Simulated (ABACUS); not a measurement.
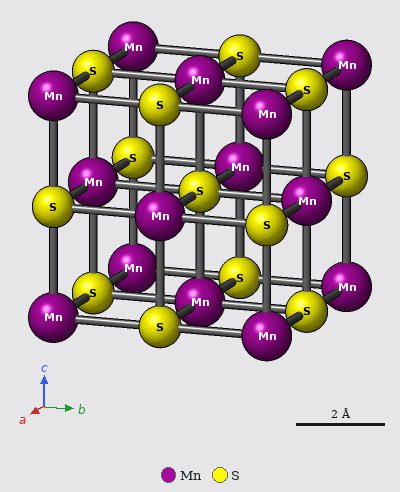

The structure as given in the input (ball-and-stick view of the cell 4 times as large as that of the calculation, set on its symmetry axes, seen slightly off an axis).

**Electronic-structure run of MnS**

- system: MnS (Fm-3m, 2 atoms in the cell)
- method: Kohn-Sham DFT of a periodic cell, HCTH407, SG15 ONCV 1.2 PBE, spin-polarised (ABACUS 3.10.1)

The structure derives from an entry of the Crystallography Open Database. It belongs to a series of runs on one base structure; here: bands on the converged density.

**What the program printed**
```
ABACUS v3.10.1

               Atomic-orbital Based Ab-initio Computation at UStc

 ------------------------------------------------------------------------------------

 READING GENERAL INFORMATION
                           global_out_dir = OUT.MnS/
                           global_in_card = INPUT
                               pseudo_dir = ./
                              orbital_dir =
                                    DSIZE = 4
                                    GSIZE = 1

 READING UNITCELL INFORMATION
                                    ntype = 2
                  lattice constant (Bohr) = 1.88973
              lattice constant (Angstrom) = 1

 READING ATOM TYPE 1
                               atom label = Mn
                      L=0, number of zeta = 1
                      L=1, number of zeta = 1
                      L=2, number of zeta = 1
             number of atom for this type = 1
               magnetization of element 1 = 4

 READING ATOM TYPE 2
                               atom label = S
                      L=0, number of zeta = 1
                      L=1, number of zeta = 1
                      L=2, number of zeta = 1
             number of atom for this type = 1
               magnetization of element 2 = 0

                        TOTAL ATOM NUMBER = 2
DIRECT COORDINATES
    atom                   x                   y                   z     mag                  vx                  vy                  vz
taud_Mn1            0.0000000000        0.0000000000        0.0000000000  4.0000        0.0000000000        0.0000000000        0.0000000000
taud_S1            0.5000000000        0.5000000000        0.5000000000  0.0000        0.0000000000        0.0000000000        0.0000000000

                          Volume (Bohr^3) = 238.451
                             Volume (A^3) = 35.3348

 Lattice vectors: (Cartesian coordinate: in unit of a_0)
                   +0             +2.6045             +2.6045
              +2.6045                  +0             +2.6045
              +2.6045             +2.6045                  +0
 Reciprocal vectors: (Cartesian coordinate: in unit of 2 pi/a_0)
            -0.191975           +0.191975           +0.191975
            +0.191975           -0.191975           +0.191975
            +0.191975           +0.191975           -0.191975
 The esolver type has been set to : ksdft_pw

                PAO radial cut off (Bohr) = 10

 Read in pseudopotential file is Mn_ONCV_PBE-1.2.upf
                     pseudopotential type = NC
          exchange-correlation functional = PBE
                 nonlocal core correction = 0
                        valence electrons = 15
                                     lmax = 2
                           number of zeta = 0
                     number of projectors = 6
                           L of projector = 0
                           L of projector = 0
                           L of projector = 1
                           L of projector = 1
                           L of projector = 2
                           L of projector = 2
 XC functional updated to : GGA_XC_HCTH_407
          exchange-correlation functional = GGA_XC_HCTH_407
                PAO radial cut off (Bohr) = 10

 Read in pseudopotential file is S_ONCV_PBE-1.2.upf
                     pseudopotential type = NC
          exchange-correlation functional = PBE
                 nonlocal core correction = 0
                        valence electrons = 6
                                     lmax = 1
                           number of zeta = 0
                     number of projectors = 4
                           L of projector = 0
                           L of projector = 0
                           L of projector = 1
                           L of projector = 1
 XC functional updated to : GGA_XC_HCTH_407
          exchange-correlation functional = GGA_XC_HCTH_407
     initial pseudo atomic orbital number = 0
 The readin total magnetization is 4

 SETUP THE ELECTRONS NUMBER
            electron number of element Mn = 15
      total electron number of element Mn = 15
             electron number of element S = 6
       total electron number of element S = 6
            AUTOSET number of electrons:  = 21
                           occupied bands = 11
                                   NBANDS = 23
                                   NLOCAL = 18

%%%%%%%%%%%%%%%%%%%%%%%%%%%%%%%%%%%%%%%%%%%%%%%%%%%%%%%%%%%%%%%%%%%%%%%%%%%%%%%%%%%%%%%%%%%%%%%%%%%%%%%%%%
 Warning: the number of valence electrons in pseudopotential > 7 for Mn: [Ar] 3d5 4s2
 Pseudopotentials with additional electrons can yield (more) accurate outcomes, but may be less efficient.
 If you're confident that your chosen pseudopotential is appropriate, you can safely ignore this warning.
%%%%%%%%%%%%%%%%%%%%%%%%%%%%%%%%%%%%%%%%%%%%%%%%%%%%%%%%%%%%%%%%%%%%%%%%%%%%%%%%%%%%%%%%%%%%%%%%%%%%%%%%%%

 SETUP THE PLANE WAVE BASIS
 energy cutoff for charge/potential (unit:Ry) = 388
            fft grid for charge/potential = [ 45, 45, 45 ]
                        fft grid division = [ 1, 1, 1 ]
        big fft grid for charge/potential = [ 45, 45, 45 ]
                                     nbxx = 91125
                                     nrxx = 91125

 SETUP PLANE WAVES FOR CHARGE/POTENTIAL
                    number of plane waves = 30827
                         number of sticks = 1285

 PARALLEL PW FOR CHARGE/POTENTIAL
     PROC   COLUMNS(POT)             PW
        1           1285          30827
 --------------- sum -------------------
        1           1285          30827
                            number of |g| = 321
                                  max |g| = 35.0855
                                  min |g| = 0

----------- Double Check Mixing Parameters Begin ------------
mixing_type: broyden
mixing_beta: 0.4
mixing_gg0: 1
mixing_gg0_min: 0.1
mixing_beta_mag: 1.6
mixing_gg0_mag: 0
mixing_ndim: 8
----------- Double Check Mixing Parameters End ------------

 SETUP K-POINTS
                                    nspin = 2
                                   nkstot = 102
K-POINTS DIRECT COORDINATES
 KPOINTS    DIRECT_X    DIRECT_Y    DIRECT_Z  WEIGHT
       1  0.00000000  0.00000000  0.00000000  1.0000
       2  0.05000000  0.00000000  0.05000000  1.0000
       3  0.10000000  0.00000000  0.10000000  1.0000
       4  0.15000000  0.00000000  0.15000000  1.0000
       5  0.20000000  0.00000000  0.20000000  1.0000
       6  0.25000000  0.00000000  0.25000000  1.0000
       7  0.30000000  0.00000000  0.30000000  1.0000
       8  0.35000000  0.00000000  0.35000000  1.0000
       9  0.40000000  0.00000000  0.40000000  1.0000
      10  0.45000000  0.00000000  0.45000000  1.0000
      11  0.50000000  0.00000000  0.50000000  1.0000
      12  0.50000000  0.02500000  0.52500000  1.0000
      13  0.50000000  0.05000000  0.55000000  1.0000
      14  0.50000000  0.07500000  0.57500000  1.0000
      15  0.50000000  0.10000000  0.60000000  1.0000
      16  0.50000000  0.12500000  0.62500000  1.0000
      17  0.50000000  0.15000000  0.65000000  1.0000
      18  0.50000000  0.17500000  0.67500000  1.0000
      19  0.50000000  0.20000000  0.70000000  1.0000
      20  0.50000000  0.22500000  0.72500000  1.0000
      21  0.50000000  0.25000000  0.75000000  1.0000
      22  0.48750000  0.26250000  0.75000000  1.0000
      23  0.47500000  0.27500000  0.75000000  1.0000
      24  0.46250000  0.28750000  0.75000000  1.0000
      25  0.45000000  0.30000000  0.75000000  1.0000
      26  0.43750000  0.31250000  0.75000000  1.0000
      27  0.42500000  0.32500000  0.75000000  1.0000
      28  0.41250000  0.33750000  0.75000000  1.0000
      29  0.40000000  0.35000000  0.75000000  1.0000
      30  0.38750000  0.36250000  0.75000000  1.0000
[... 72 further k points ...]

           k-point number in this process = 26
       minimum distributed K point number = 25
                             nks(nspin=2) = 52
                          nkstot(nspin=2) = 204

[... K-POINTS CARTESIAN COORDINATES: 52 rows ...]

[... K-POINTS DIRECT COORDINATES: 52 rows ...]

 SETUP PLANE WAVES FOR WAVE FUNCTIONS
     energy cutoff for wavefunc (unit:Ry) = 97
              fft grid for wave functions = [ 45, 45, 45 ]
                    number of plane waves = 4693
                         number of sticks = 367

 PARALLEL PW FOR WAVE FUNCTIONS
     PROC   COLUMNS(POT)             PW
        1            367           4693
 --------------- sum -------------------
        1            367           4693

 SETUP NONLOCAL PSEUDOPOTENTIALS IN PLANE WAVE BASIS
 Mn non-local projectors:
 projector 1 L=0
 projector 2 L=0
 projector 3 L=1
 projector 4 L=1
 projector 5 L=2
 projector 6 L=2
 S non-local projectors:
 projector 1 L=0
 projector 2 L=0
 projector 3 L=1
 projector 4 L=1
      TOTAL NUMBER OF NONLOCAL PROJECTORS = 26

 Init Non-Local PseudoPotential table :
 Init Non-Local-Pseudopotential done.

                                     npwx = 3892

 -------------------------------------------
 NONSELF-CONSISTENT
 -------------------------------------------
                                 init_chg = file
 try to read charge from file
 Read in the charge density: OUT.MnS//MnS-CHARGE-DENSITY.restart

 PW ALGORITHM --------------- ION=   1  ELEC=   1--------------------------------

 k(1/204) Iter steps (avg)=12 threshold=1e-07
 k(2/204) Iter steps (avg)=12 threshold=1e-07
 k(3/204) Iter steps (avg)=13 threshold=1e-07
 k(4/204) Iter steps (avg)=12 threshold=1e-07

 k(5/204) Iter steps (avg)=12 threshold=1e-07
 k(6/204) Iter steps (avg)=14 threshold=1e-07
 k(7/204) Iter steps (avg)=15 threshold=1e-07

 k(8/204) Iter steps (avg)=16 threshold=1e-07
 k(9/204) Iter steps (avg)=19 threshold=1e-07

 k(10/204) Iter steps (avg)=16 threshold=1e-07

 k(11/204) Iter steps (avg)=17 threshold=1e-07
 k(12/204) Iter steps (avg)=16 threshold=1e-07
 k(13/204) Iter steps (avg)=16 threshold=1e-07
 k(14/204) Iter steps (avg)=16 threshold=1e-07
 k(15/204) Iter steps (avg)=17 threshold=1e-07
 k(16/204) Iter steps (avg)=19 threshold=1e-07
 k(17/204) Iter steps (avg)=21 threshold=1e-07
 k(18/204) Iter steps (avg)=20 threshold=1e-07
 k(19/204) Iter steps (avg)=23 threshold=1e-07
 k(20/204) Iter steps (avg)=23 threshold=1e-07
 k(21/204) Iter steps (avg)=20 threshold=1e-07
 k(22/204) Iter steps (avg)=23 threshold=1e-07
 k(23/204) Iter steps (avg)=22 threshold=1e-07
 k(24/204) Iter steps (avg)=22 threshold=1e-07
 k(25/204) Iter steps (avg)=19 threshold=1e-07
 k(26/204) Iter steps (avg)=21 threshold=1e-07
 k(27/204) Iter steps (avg)=14 threshold=1e-07
 k(28/204) Iter steps (avg)=12 threshold=1e-07
 k(29/204) Iter steps (avg)=13 threshold=1e-07
 k(30/204) Iter steps (avg)=13 threshold=1e-07
 k(31/204) Iter steps (avg)=13 threshold=1e-07
 k(32/204) Iter steps (avg)=14 threshold=1e-07
 k(33/204) Iter steps (avg)=15 threshold=1e-07
 k(34/204) Iter steps (avg)=16 threshold=1e-07
 k(35/204) Iter steps (avg)=16 threshold=1e-07
 k(36/204) Iter steps (avg)=16 threshold=1e-07
 k(37/204) Iter steps (avg)=15 threshold=1e-07
 k(38/204) Iter steps (avg)=16 threshold=1e-07
 k(39/204) Iter steps (avg)=16 threshold=1e-07
 k(40/204) Iter steps (avg)=17 threshold=1e-07
 k(41/204) Iter steps (avg)=16 threshold=1e-07
 k(42/204) Iter steps (avg)=17 threshold=1e-07
 k(43/204) Iter steps (avg)=18 threshold=1e-07
 k(44/204) Iter steps (avg)=20 threshold=1e-07
 k(45/204) Iter steps (avg)=23 threshold=1e-07
 k(46/204) Iter steps (avg)=21 threshold=1e-07
 k(47/204) Iter steps (avg)=20 threshold=1e-07
 k(48/204) Iter steps (avg)=23 threshold=1e-07
 k(49/204) Iter steps (avg)=23 threshold=1e-07
 k(50/204) Iter steps (avg)=22 threshold=1e-07
 k(51/204) Iter steps (avg)=21 threshold=1e-07
 k(52/204) Iter steps (avg)=20 threshold=1e-07
[... levels at 52 k points of this process ...]

          total magnetism (Bohr mag/cell) = 4.93409
       absolute magnetism (Bohr mag/cell) = 4.93409
                        nelec for spin up = 12.9670
                      nelec for spin down = 8.03295

 Density error is 0.00000000000
                          Error Threshold = 1.00000000000e-07
----------------------------------------------------------
     Energy           Rydberg                 eV
----------------------------------------------------------
 E_KohnSham     -220.5423053223      -3000.6320024385
 E_KS(sigma->0) -220.5420432612      -3000.6284369155
 E_Harris       -220.5423053223      -3000.6320024385
 E_band         -22.1434741063       -301.2774213605
 E_one_elec     -116.7310378767      -1588.2072485765
 E_Hartree      65.4121447495        889.9778869936
 E_xc           -27.7296059604       -377.2806443558
 E_Ewald        -141.4932821127      -1925.1148654539
 E_entropy(-TS) -0.0005241220        -0.0071310460
 E_descf        0.0000000000         0.0000000000
 E_exx          0.0000000000         0.0000000000
 E_Fermi        0.7616092833         10.3622259024
----------------------------------------------------------

 charge density convergence is achieved
 final etot is -3000.6320024 eV
 EFERMI = 10.362225902 eV

 STATE ENERGY(eV) AND OCCUPATIONS    NSPIN == 2
SPIN UP :
 1/26 kpoint (Cartesian) = 0.0000 0.0000 0.0000 (3839 pws)
       1       -72.2634     0.00980392
       2       -41.0220     0.00980392
       3       -41.0220     0.00980392
       4       -41.0220     0.00980392
       5       -4.04579     0.00980392
       6        6.43527     0.00980392
       7        6.43527     0.00980392
       8        6.43527     0.00980392
       9        6.53305     0.00980392
      10        6.53305     0.00980392
      11        8.58016     0.00980392
      12        8.58016     0.00980392
      13        8.58016     0.00980392
      14        12.4900    3.23453e-21
      15        19.0301    5.04640e-78
      16        19.0301    5.04640e-78
      17        19.0301    5.04640e-78
      18        21.8067        0.00000
      19        22.0977        0.00000
      20        22.0977        0.00000
      21        22.8703        0.00000
      22        22.8703        0.00000
      23        22.8703        0.00000

 2/26 kpoint (Cartesian) = 0.0000 0.019198 0.0000 (3831 pws)
       1       -72.2633     0.00980392
       2       -41.0221     0.00980392
       3       -41.0220     0.00980392
       4       -41.0220     0.00980392
       5       -4.01279     0.00980392
       6        6.40128     0.00980392
       7        6.42498     0.00980392
       8        6.42498     0.00980392
       9        6.42538     0.00980392
      10        6.53826     0.00980392
      11        8.56226     0.00980392
      12        8.57320     0.00980392
      13        8.57320     0.00980392
      14        12.7315    2.58201e-23
      15        18.7996    5.07406e-76
      16        19.0105    7.46806e-78
      17        19.0105    7.46806e-78
      18        20.8813        0.00000
      19        22.1294        0.00000
      20        22.1526        0.00000
      21        23.0402        0.00000
      22        23.0402        0.00000
      23        23.9995        0.00000

 3/26 kpoint (Cartesian) = 0.0000 0.038395 0.0000 (3815 pws)
       1       -72.2633     0.00980392
       2       -41.0226     0.00980392
       3       -41.0222     0.00980392
       4       -41.0222     0.00980392
       5       -3.91638     0.00980392
       6        6.05942     0.00980392
       7        6.39670     0.00980392
       8        6.39910     0.00980392
       9        6.39910     0.00980392
      10        6.55342     0.00980392
      11        8.53246     0.00980392
      12        8.54599     0.00980392
      13        8.54599     0.00980392
      14        13.3636    8.35537e-29
      15        18.3106    8.97213e-72
      16        18.9893    1.14271e-77
      17        18.9893    1.14271e-77
      18        19.3587    7.06187e-81
      19        22.2245        0.00000
      20        22.9859        0.00000
      21        23.5097        0.00000
      22        23.5097        0.00000
      23        25.2640        0.00000

 4/26 kpoint (Cartesian) = 0.0000 0.057593 0.0000 (3835 pws)
       1       -72.2632     0.00980392
       2       -41.0234     0.00980392
       3       -41.0226     0.00980392
       4       -41.0226     0.00980392
       5       -3.76442     0.00980392
       6        5.62234     0.00980392
       7        6.35200     0.00980392
       8        6.37012     0.00980392
       9        6.37012     0.00980392
      10        6.57702     0.00980392
      11        8.48385     0.00980392
      12        8.48385     0.00980392
      13        8.51274     0.00980392
      14        14.1764    7.27168e-36
      15        17.7857    3.24918e-67
      16        17.9516    1.17826e-68
      17        19.0407    4.08758e-78
      18        19.0407    4.08758e-78
      19        22.3824        0.00000
      20        24.0794        0.00000
      21        24.1926        0.00000
      22        24.1926        0.00000
      23        26.3120        0.00000

 5/26 kpoint (Cartesian) = 0.0000 0.076790 0.0000 (3855 pws)
       1       -72.2631     0.00980392
       2       -41.0243     0.00980392
       3       -41.0230     0.00980392
       4       -41.0230     0.00980392
       5       -3.57021     0.00980392
       6        5.19433     0.00980392
       7        6.29568     0.00980392
       8        6.35316     0.00980392
       9        6.35316     0.00980392
      10        6.60683     0.00980392
      11        8.37318     0.00980392
      12        8.37318     0.00980392
      13        8.49371     0.00980392
      14        14.7343    1.03806e-40
      15        17.0376    1.02352e-60
      16        17.3072    4.66032e-63
      17        19.2239    1.04653e-79
      18        19.2239    1.04652e-79
      19        22.6018        0.00000
      20        24.9939        0.00000
      21        24.9939        0.00000
      22        25.3433        0.00000
      23        27.1565        0.00000

 6/26 kpoint (Cartesian) = 0.0000 0.095988 0.0000 (3831 pws)
       1       -72.2631     0.00980392
       2       -41.0254     0.00980392
       3       -41.0234     0.00980392
       4       -41.0234     0.00980392
       5       -3.35233     0.00980392
       6        4.84522     0.00980392
       7        6.23334     0.00980392
       8        6.36173     0.00980392
       9        6.36173     0.00980392
      10        6.64003     0.00980392
      11        8.20925     0.00980392
      12        8.20925     0.00980392
      13        8.44961     0.00980392
      14        14.2608    1.34456e-36
      15        16.9001    1.60009e-59
      16        17.3563    1.74370e-63
      17        19.5673    1.08920e-82
      18        19.5673    1.08920e-82
      19        22.8788        0.00000
      20        25.7921        0.00000
      21        25.7921        0.00000
      22        26.7414        0.00000
      23        27.8747        0.00000

[... levels at 46 further k points ...]

 --------------------------------------------
 !FINAL_ETOT_IS -3000.632002438478 eV
 --------------------------------------------

 Output bands in file: OUT.MnS/BANDS_1.dat

 Output bands in file: OUT.MnS/BANDS_2.dat
```

This output came from the following input.

**Input**
```
INPUT_PARAMETERS
suffix              MnS
calculation         nscf
basis_type          pw
pseudo_dir          ./
symmetry            -1
dft_functional      GGA_XC_HCTH_407
ecutwfc             97.0
pseudo_rcut         10
nspin               2
nbands              23
ks_solver           dav
smearing_method     fd
smearing_sigma      0.00367493
scf_thr             1e-08
scf_nmax            100
mixing_type         broyden
mixing_beta         0.4
init_chg            file
pw_diag_thr         1e-07
out_band            1
kpar                4
```

**File STRU**
```
ATOMIC_SPECIES
Mn 54.9380 Mn_ONCV_PBE-1.2.upf
S 32.0600 S_ONCV_PBE-1.2.upf

LATTICE_CONSTANT
1.8897261246

LATTICE_VECTORS
0.0000000000 2.6045000000 2.6045000000
2.6045000000 0.0000000000 2.6045000000
2.6045000000 2.6045000000 0.0000000000

ATOMIC_POSITIONS
Direct

Mn
0.0
1
0.0000000000 0.0000000000 0.0000000000 1 1 1 mag 4

S
0.0
1
0.5000000000 0.5000000000 0.5000000000 1 1 1 mag 0
```

**File KPT**
```
K_POINTS
12
Line
0.00000000 0.00000000 0.00000000 10 // G
0.50000000 0.00000000 0.50000000 10 // X
0.50000000 0.25000000 0.75000000 10 // W
0.37500000 0.37500000 0.75000000 10 // K
0.00000000 0.00000000 0.00000000 10 // G
0.50000000 0.50000000 0.50000000 10 // L
0.62500000 0.25000000 0.62500000 10 // U
0.50000000 0.25000000 0.75000000 10 // W
0.50000000 0.50000000 0.50000000 10 // L
0.37500000 0.37500000 0.75000000 1 // K
0.62500000 0.25000000 0.62500000 10 // U
0.50000000 0.00000000 0.50000000 1 // X
```

Run as:
```bash
OMP_NUM_THREADS=1 mpirun -np 4 abacus > log
```

**Results in brief**

- outcome: converged
- space group (tolerance 0.01 Å): Fm-3m (225)
- electrons treated: 21
- Fermi energy of the self-consistent step: 10.437 eV
- net moment of the cell: 4.93 μB
- integrated absolute moment: 4.93 μB
- hardware: 4 threads of Intel Xeon @ 2.90GHz (Ice Lake), 16 GiB of memory available, shared host
- wall time: 31 s (CPU time 2.1 min)
- peak memory: 0.68 GiB
